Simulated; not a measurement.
```cif
data_structure
_symmetry_space_group_name_H-M 'P 1'
_symmetry_Int_Tables_number 1
_cell_length_a 3.0310
_cell_length_b 4.1723
_cell_length_c 8.3634
_cell_angle_alpha 90.000
_cell_angle_beta 90.000
_cell_angle_gamma 90.000
_cell_volume 105.76
loop_
_atom_site_label
_atom_site_type_symbol
_atom_site_fract_x
_atom_site_fract_y
_atom_site_fract_z
_atom_site_occupancy
Al1 Al 0.00000 0.00000 0.74967 1
Al2 Al 0.00000 0.50000 0.00000 1
Ru1 Ru 0.50000 0.50000 0.23995 1
Ni1 Ni 0.50000 0.00000 0.00000 1
Al3 Al 0.00000 0.00000 0.25033 1
Al4 Al 0.00000 0.50000 0.50000 1
Ru2 Ru 0.50000 0.50000 0.76005 1
Ru3 Ru 0.50000 0.00000 0.50000 1
```

Space group Pmmm; computed without spin polarisation.

Theory: DFT PBE, scalar-relativistic, plane waves, PAW.

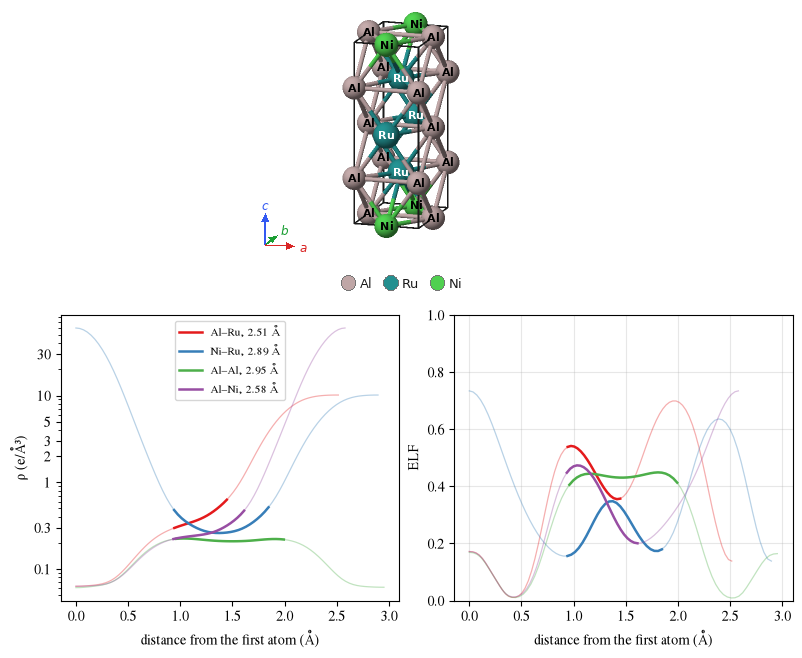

Al4NiRu3. Valence electron density and ELF along straight lines between neighbouring atoms. Thin, pale parts lie inside the atomic spheres. The structure is drawn too.

In a PAW calculation such maps are meaningful between the atoms, not at the nuclei.

> What can be read from the curves?

Al–Ru (2.51 Å): ρ at the midpoint is about 0.41 e/Å³; the ELF is about 0.40 at the midpoint.
Ni–Ru (2.89 Å): ρ at the midpoint is about 0.26 e/Å³; the ELF is about 0.35 at the midpoint.
Al–Al (2.95 Å): ρ is about 0.21 e/Å³ halfway; the ELF is about 0.45 at the midpoint.
Al–Ni (2.58 Å): the density is about 0.26 e/Å³ at the midpoint; the ELF is about 0.35 at the midpoint.

Run time: the PBE cell relaxation behind this (8 atoms in its input) took 38 s of wall time on 2 threads of AMD EPYC 9R45 (Zen 5), with a peak memory of 0.75 GiB. Command: `dft run input.yaml --threads 2 --pin off --max-ram 5120MiB --backend cpu --events-out ev --progress --plain --runs-dir out`. The host was shared, and the program was a development build.
